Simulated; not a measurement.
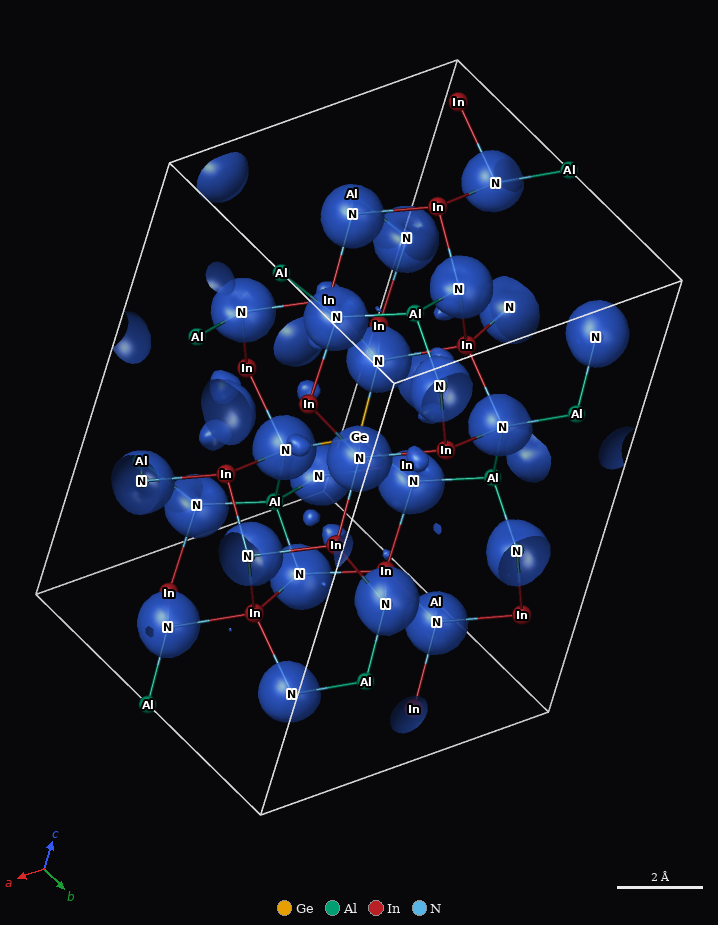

Figure 1: Ge on an aluminium site in AlIn2N3 (48-site supercell, relaxed). Density of the Kohn–Sham states between −0.25 and +0.25 eV from the Fermi level, scaled to one electron: blue surface at 0.003 1/Å³, in the supercell (defect at the centre) seen at an oblique angle.

Host space group Cmc2_1; k mesh 2×2×2, Gaussian smearing of 0.05 eV; spin-polarised. The host cell comes from a database of computed structures, not from a measurement. Periodic copies of the defect are only 8.1 Å apart, so its states may overlap. The defect started at one place with small seeded moments; other sites and spin states weren't tried.

The calculation used DFT PBE, scalar-relativistic, plane waves, PAW.

Core electrons are frozen (PAW), so the fields are smoothed inside the atomic spheres.

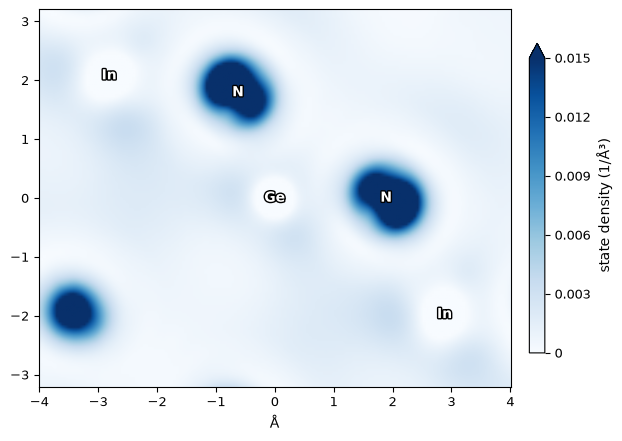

Second picture: a map on a plane through the defect site (centre) and two of its neighbours; periodic copies of the defect may show near the edges.

> Is this a localised defect state, and where does it sit?

The summed density of these states is spread over much of the cell: about 15 % lies on the five atoms within 2.0 Å of the site, out of 48.
Shares are sums over atomic cells sized by the Bader volumes.
Projected on a minimal set of atomic orbitals, a measure other than the cells, its character is N 2p (35 %), N 2s (25 %) and In 5s (20 %).
The window holds 2.0 one-electron states a cell.
The perfect supercell's gap on this k mesh is 0.9 eV (semilocal functionals narrow gaps, and a coarse mesh can miss the band edges).
The defect cell has no gap at its Fermi level, and these states belong to a host band.

Run times: 4 timed runs behind this (inputs of 48 atoms) took 16 s to 4.5 min of wall time each, on 4 threads of AMD EPYC 7R43 (Zen 3). Launch command: `dft run input.yaml --threads 4 --pin off --max-ram 10240MiB --backend cpu --events-out ev --progress --plain --runs-dir out`. The machines were shared with other jobs. The program was a development build.
